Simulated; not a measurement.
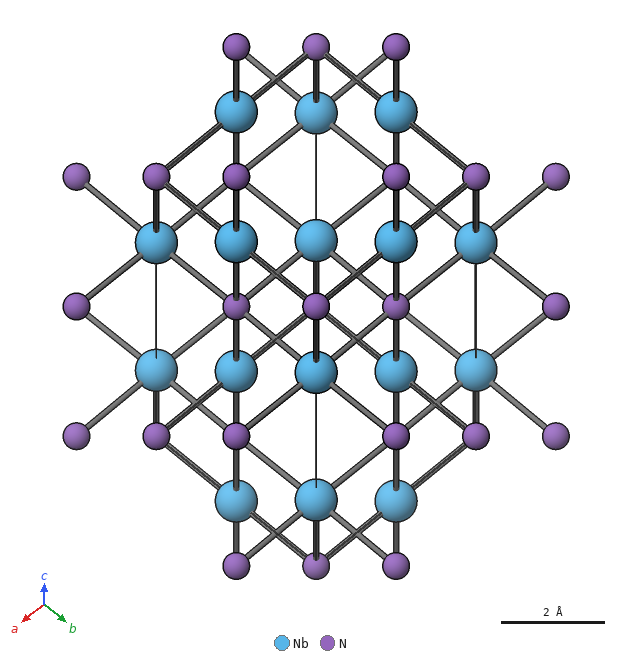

This ball-and-stick model is shown along [111]. The frame is the conventional unit cell; atoms at its boundary are shown with their periodic copies. Some atoms of the next cells are drawn as well.

The cell is given by a = 4.40 Å, b = 4.40 Å, c = 8.66 Å, α = 90.00°, β = 90.00°, γ = 90.00°.

Bonds are drawn for N–Nb up to 2.75 Å (cut-off distances).

The composition is Nb$_{4}$N$_{3}$.

What kind of lattice is this?

Body-centred tetragonal.

What is the coordination of N?

Six Nb in an octahedral arrangement at about 2.2 Å.

What kind of network do the bonds form?

The bonds build a three-dimensional framework.

The structure comes from a structure listed in the Materials Project. Earlier steps of the study, as a rule a relaxation of our own, may have changed the cell and positions, so they can lie some per cent off the listed ones. The program was used for an electronic-structure calculation on it.

The r2SCAN single point behind this (7 atoms in its input) needed 3.8 min on one thread of Intel Xeon Platinum 8259CL (Skylake/Cascade Lake), with a peak memory of 1.4 GiB. The host was shared, and the program was a development build.
